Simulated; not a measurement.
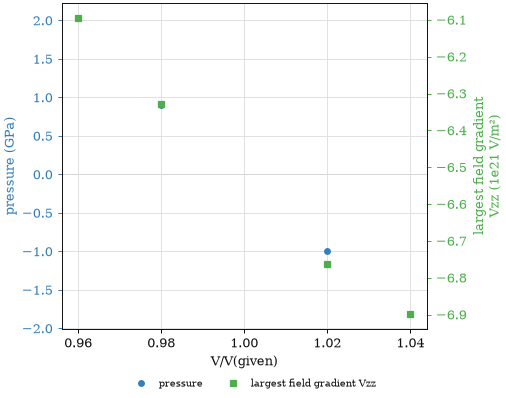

The plot gives the computed pressure and largest field gradient Vzz against V/V(given) for Ce, space group Cmcm (No. 63).

Cell as given: a = 3.465 Å, b = 3.465 Å, c = 5.221 Å, α = 90.00°, β = 90.00°, γ = 125.92°; 2 atoms.

Computed with an electronic-structure code: periodic Kohn-Sham DFT of a crystal at fixed atoms, scaled to the stated factor times the given cell; pressure positive in compression. Level: r2SCAN.

method frozen-core PAW; relativity scalar; k mesh 12×12×7; occupations Fermi–Dirac; smearing width 0.05 eV; wave cutoff 500 eV; PAW set soft_2.

V(given) is 25.38 Å³/atom.

The point at V/V(given) 1.00 is left out of the plot. What does the calculation give there?

| V/V(given) | pressure (GPa) | largest field gradient Vzz (1e21 V/m²) |
| --- | --- | --- |
| 1.00 | −0.095 | −6.562 |

Limits of the calculation: PAW files made with PBE; field gradient without spin-orbit coupling on heavy atoms; no gap: field gradients move with the k mesh; no spin-orbit coupling on heavy atoms; open f shell, the state may not be the lowest; shape and atomic fractions are frozen while scaling, which makes layered, chain and framework solids too stiff.

Run times: 5 timed runs behind this (inputs of 2 atoms) took 92 s to 1.9 min of wall time each (median 95 s), on one thread (processor not recorded). The program was a development build.
